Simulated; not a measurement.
Sc₂BC₂

Input file:

```
crystal:
  lattice:
    - [-1.6335743307, 1.6335743307, 5.2528415722]
    - [1.6335743307, -1.6335743307, 5.2528415722]
    - [1.6335743307, 1.6335743307, -5.2528415722]
  atoms:
    - { symbol: Sc, position: [0.3489699253, 0.3489699253, 0.0] }
    - { symbol: Sc, position: [0.6510300747, 0.6510300747, 0.0] }
    - { symbol: B, position: [0.0, 0.0, 0.0] }
    - { symbol: C, position: [0.1400090845, 0.1400090845, 0.0] }
    - { symbol: C, position: [0.8599909155, 0.8599909155, 0.0] }
basis:
  ecutwfc: 420
kpoints:
  mp_grid: { grid: [16, 16, 16] }
hamiltonian:
  xc: lda
scf:
  occupations: { method: fermi_dirac, width: 0.15 }
output:
  forces: true
  stress: true
  eigenvalues: true
  write_density: true
  write_potential: true
  elf: true
  volumetric_format: npy
relax:
  adjacent_minimum: "off"
  f_tol: 0.001
  max_steps: 60
  cell: { stress_tol: 0.01 }
```

Launched as:

```sh
dft run input.yaml --threads 1 --pin off --max-ram 3072MiB --backend cpu --events-out ev --progress --plain --runs-dir out
```

Below, planes, directions and counts refer to the conventional cell (a = 3.27 Å, b = 3.27 Å, c = 10.51 Å, α = 90.00°, β = 90.00°, γ = 90.00°).

Space group I4/mmm; computed without spin polarisation.

Method: DFT LDA, scalar-relativistic, plane waves, PAW.

### What will maps of the valence pseudo-density and electron localisation function show?

B–C (1.47 Å): ρ at the midpoint is about 1.5 e/Å³; the ELF peaks at about 0.85 between the atoms.
Sc–C (2.20 Å): ρ at the midpoint is about 0.47 e/Å³; the ELF peaks at about 0.85 in the valence shell of C, 0.7 Å from its nucleus, and is about 0.25 at the midpoint.

### Does the calculation give a band gap?

It has no gap at the Fermi level in this calculation.

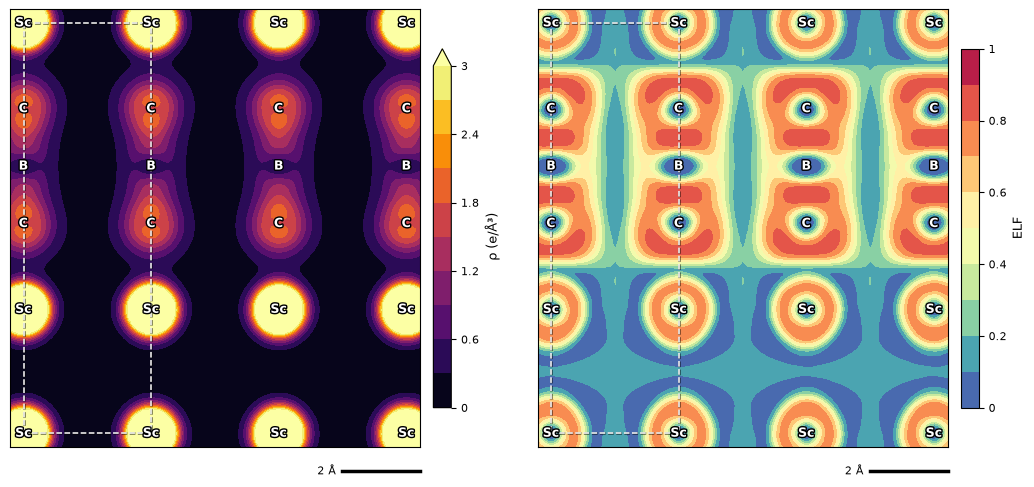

Computed valence pseudo-density and electron localisation function on the (100) plane of the conventional cell, in this order. 

In a PAW calculation such maps are meaningful between the atoms, not at the nuclei.

Timing: a run of the LDA cell relaxation behind this (5 atoms in its input) took 3.4 min (wall time) on one thread of Arm Neoverse V2, with a peak memory of 0.64 GiB. The host was shared, so the time is rough. The program was a development build.
